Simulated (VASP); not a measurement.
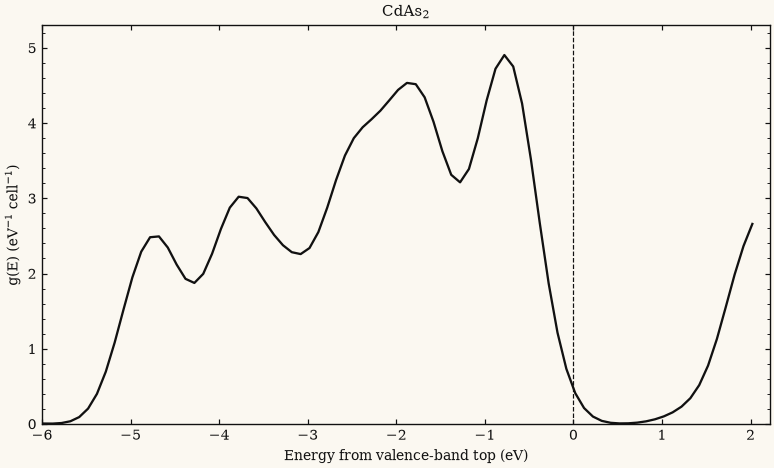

Density of states. Energies are counted from the top of the valence band. The DOS curve is built from the levels of the k mesh with Gaussians 0.55 eV wide, which also blur the band edges; ripples of that width can come from the mesh.

Calculation on CdAs2, space group I4_122, 6 atoms in the primitive cell; a = 7.965 Å, c = 4.672 Å (tetragonal axes).

VASP 6.6.1; TB-mBJ, VASP PAW PBE potentials, release 64 (Cd, As), no spin polarisation, no spin-orbit coupling, 8×8×8 k mesh, 520 eV cutoff.

Metal or insulator, going by the density of states?

There is a gap; over the k points computed it is 0.96 eV (indirect; the smallest direct gap on the k mesh is 1.43 eV).

The PAW data sets were made with another functional. Spin-orbit coupling is left out, which matters for As. This is a model potential built to give gaps, with no total energy. The cell was derived from a database entry in an earlier step, so it needn't be the measured one.

Timing: the TB-mBJ band structure behind this (6 atoms in its input) needed 8.7 min of wall time on 4 MPI ranks of Intel Xeon Platinum 8375C (Ice Lake). Command: `mpirun -np 4 vasp_std > vasp.out`. The host was shared with other jobs.
